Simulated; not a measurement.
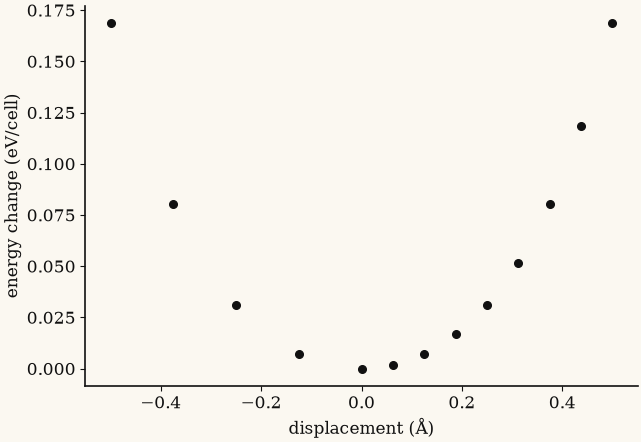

Plotted: energy change against displacement.

How it was computed, with an electronic-structure code: all atoms of one element of a crystal moved along a line, all else fixed, by plane-wave density functional theory with PAW datasets, free energies less that of the undisturbed cell, pressure positive in compression; scalar-relativistic. Level: PBE, no spin polarisation.

Q: For which of these solids was it computed?
A. NaI, Fm-3m (No. 225), 33.9 Å³/atom, moved element I, direction [0.0, 1.0, 0.0]
B. SnTe, Fm-3m (No. 225), 31.4 Å³/atom, moved element Te, direction [0.70711, 0.70711, 0.0]
C. HfC, Fm-3m (No. 225), 12.6 Å³/atom, moved element C, direction [0.0, 0.0, 1.0]

A: A, NaI: energy change from 0.0000 eV/cell to 0.1688 eV/cell. The others give: SnTe, energy change from 0.0000 eV/cell to 0.0012 eV/cell; HfC, energy change from 0.0000 eV/cell to 0.3993 eV/cell.

For HfC, limits of the calculation: reference crystal is not relaxed.

For NaI, limits of the calculation: reference crystal is not relaxed.

For SnTe, limits of the calculation: reference crystal is not relaxed.

Time and hardware: 27 of the runs behind this (PBE single point; inputs of 2 atoms) took 3.2 to 39 s of wall time each (median 20 s), on one thread of various Arm Neoverse processors. The hosts were shared, so the times are rough. The program was a development build.
